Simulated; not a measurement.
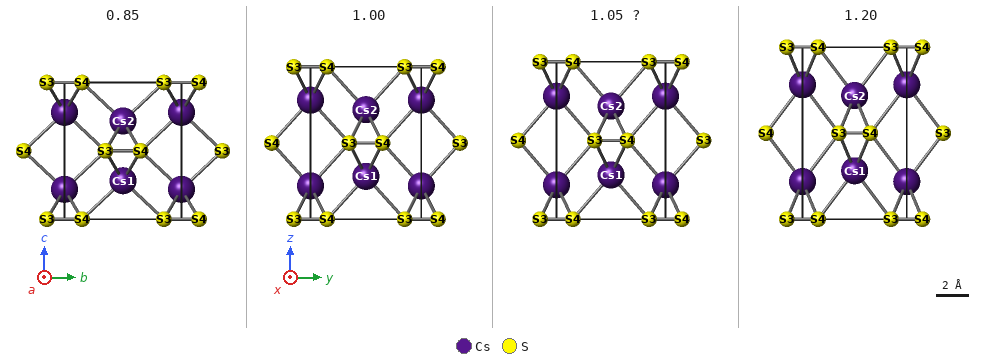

Energy scan for solid CsS (Immm), in which the ratio of the cell's length along z to its lengths across, counted as 1 for the reference, is changed at fixed volume (a c/a path), with the atoms kept at their fractional coordinates. x, y and z are the Cartesian axes of the input. A ball-and-stick model of the conventional cell (2 times the calculation's cell), seen along the a axis. Lengths and directions refer to the drawn axes.

All numbers below come from DFT LDA, scalar-relativistic, plane waves, PAW. Set-up: plane-wave cutoff 420 eV; k-point mesh 8 × 8 × 8; occupations gaussian; smearing width 0.05 eV; no spin polarisation. Energies (free energies at the smearing named) are counted from the cell as listed in its source, which wasn't relaxed.

| axial ratio over its reference value | E − E(ref) (meV/atom) |
| --- | --- |
| 0.85 | 12.4 |
| 0.92 | −6.6 |
| 0.96 | −6.9 |
| 1.00 | 0.0 |
| 1.05 | ? |
| 1.10 | 46.4 |
| 1.20 | 132.1 |

Question: One row is withheld. What is its energy?

Answer: A straight line between the two neighbours gives 23.2 meV/atom. A cubic through the four nearest rows (0.96, 1.00, 1.10, 1.20) gives, with Lagrange weights, (−0.2790)(−6.9) + (0.8437)(0.0) + (0.4821)(46.4) + (−0.0469)(132.1) = 18.1 meV/atom. The calculation gives 18.1 meV/atom, so the cubic is right to the digits shown and the straight line 5.1 meV/atom too high, as the curve bends upwards here.

The whole profile:

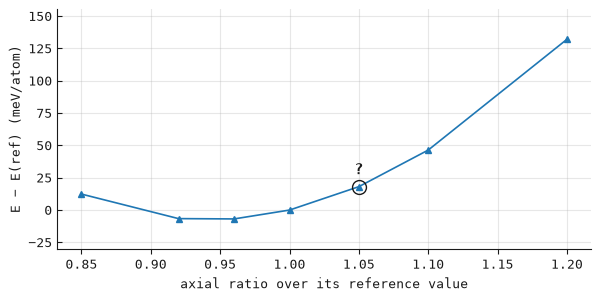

Cost: 7 of the runs behind this (LDA single point; inputs of 4 atoms) took 12 to 13 s of wall time each (median 12 s), on one thread (processor not recorded). The program was a development build.
